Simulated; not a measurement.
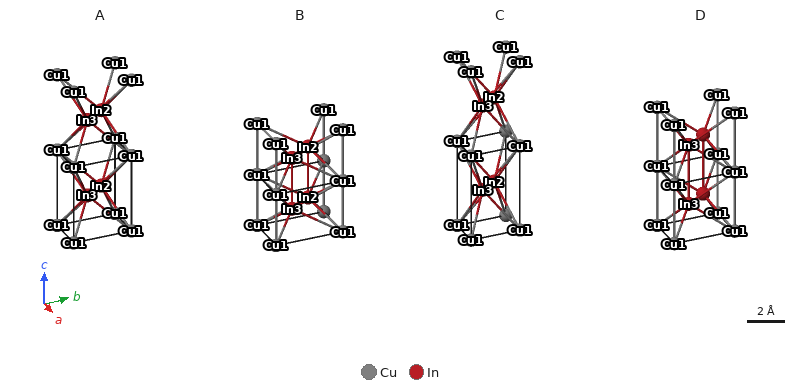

4 geometries from one relaxation of solid In$_{2}$Cu (a generated structure, set up in P6/mmm) (coarse preliminary run), in shuffled order. Style: ball-and-stick. Shown: the cell of the calculation, repeated 1 × 1 × 2 with one cell outlined, slightly off an axis.

Case: Ag → Cu, B → In on all its sites, cell and atoms relaxed.

Method: DFT PBEsol, scalar-relativistic, plane waves, PAW. Set-up: plane-wave cutoff 420 eV; k-point mesh 6 × 6 × 4; occupations gaussian; smearing width 0.1 eV; no spin polarisation; cell and atoms relaxed; force threshold 0.05 eV/Å; at most 60 steps.

Question: Order the frames from highest to lowest energy.

Answer: C, A, D, B. They are steps 0, 4, 8, 15, at +3406 meV per atom, +666 meV per atom, +363 meV per atom relative to the last. The atoms keep their places relative to the cell (all moves are under 0.005 Å). Cell: a = b 3.629 → 4.963 Å (+36.8 %), c 4.767 → 2.884 Å (−39.5 %). Volume +13.2 %. Some distances before and after: Cu1–Cu1 4.767 → 2.884 Å, In2–In2 4.767 → 2.884 Å, In2–In3 2.095 → 2.865 Å, Cu1–In2 3.173 → 3.208 Å. The space group stays P6/mmm (No. 191). After 13 accepted moves (15 points after the start) the energy has fallen by 3406 meV per atom. All forces vanish by symmetry, so only the cell relaxes. The pressure goes from 83.16 to 0.18 GPa. The SCF was repeated twice at an unchanged geometry on a basis and grid sized afresh for the cell, which shifted the energy by 111 meV per atom at most. Cost: 36 s on 1 thread of Arm Neoverse V1, on a shared host, peak memory 0.36 GiB.
